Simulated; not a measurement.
System: Rh, space group P6_3/mmc (No. 194).

Structure:
```yaml
crystal:
  lattice:
    - [2.68885, 0.00000, 0.00000]
    - [-1.34442, 2.32861, 0.00000]
    - [0.00000, 0.00000, 8.77740]
  atoms:
    - { symbol: Rh, position: [0.00000, 0.00000, 0.00000] }
    - { symbol: Rh, position: [0.33333, 0.66667, 0.25000] }
    - { symbol: Rh, position: [0.00000, 0.00000, 0.50000] }
    - { symbol: Rh, position: [0.66667, 0.33333, 0.75000] }
```

One of the inputs:
```
crystal:
  lattice:
    - [2.6888480624, 0.0, 0.0]
    - [-1.3444240312, 2.3286107289, 0.0]
    - [0.0, 0.0, 8.777400168]
  atoms:
    - { symbol: Rh, position: [0.0, 0.0, 0.0] }
    - { symbol: Rh, position: [0.3333333333, 0.6666666667, 0.25] }
    - { symbol: Rh, position: [0.0, 0.0, 0.5] }
    - { symbol: Rh, position: [0.6666666667, 0.3333333333, 0.75] }
basis:
  ecutwfc: 500
kpoints:
  mp_grid: { grid: [24, 24, 6] }
hamiltonian:
  xc: r2scan
scf:
  occupations: { method: gaussian, width: 0.1 }
output:
  forces: true
  stress: true
  eigenvalues: true
```

Launched with:
```bash
dft run input.yaml --threads 1 --pin off --max-ram 2560MiB --backend cpu --events-out ev --progress --plain --runs-dir out
```

How it was computed, with an electronic-structure code: energy, stress and cell of a relaxed crystal along a series of strains, atoms and what the cell freedom names relaxed within the symmetry; plane waves with PAW datasets, Γ-centred k mesh; energies extrapolated to zero smearing. Level: r2SCAN, no spin polarisation.

- wave cutoff: 500 eV
- k mesh: 24×24×6
- occupations: Gaussian
- smearing width: 0.1 eV
- strain kind: biaxial in the ab plane
- cell freedom: length and tilt of c free

What does the calculation give for the energy change against strain? The strain takes the values −2, −1, 0, 1, 2 %.

The energy rises on both sides of the starting structure, which is therefore the lowest of these points. The energy change is 21.25 meV/atom at strain −2 % and 18.42 meV/atom at 2 %; the lowest computed point is at strain 0 % (0.00 meV/atom), and no other minimum shows among the points. The solid is metallic at every point.

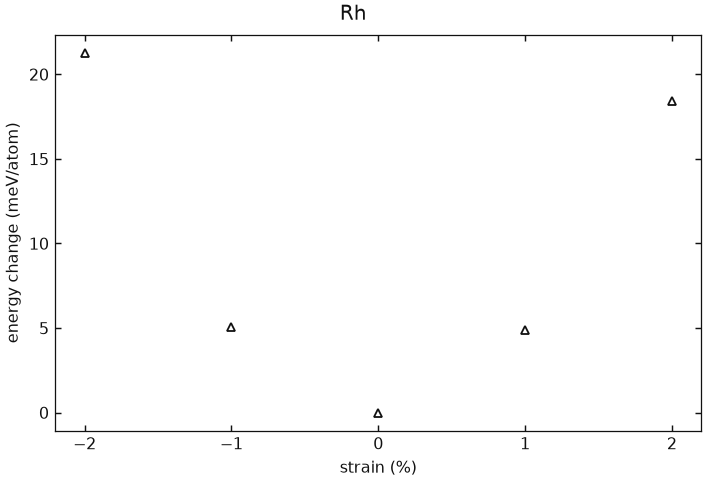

Wall times with 4 atoms in the input: r2SCAN single point, 56 s; r2SCAN cell relaxation (4 runs), 3.2 to 3.8 min each. They ran on one thread of Intel Xeon Platinum 8259CL (Skylake/Cascade Lake). This isn't a like-for-like benchmark. The hosts were shared, and the program was a development build.
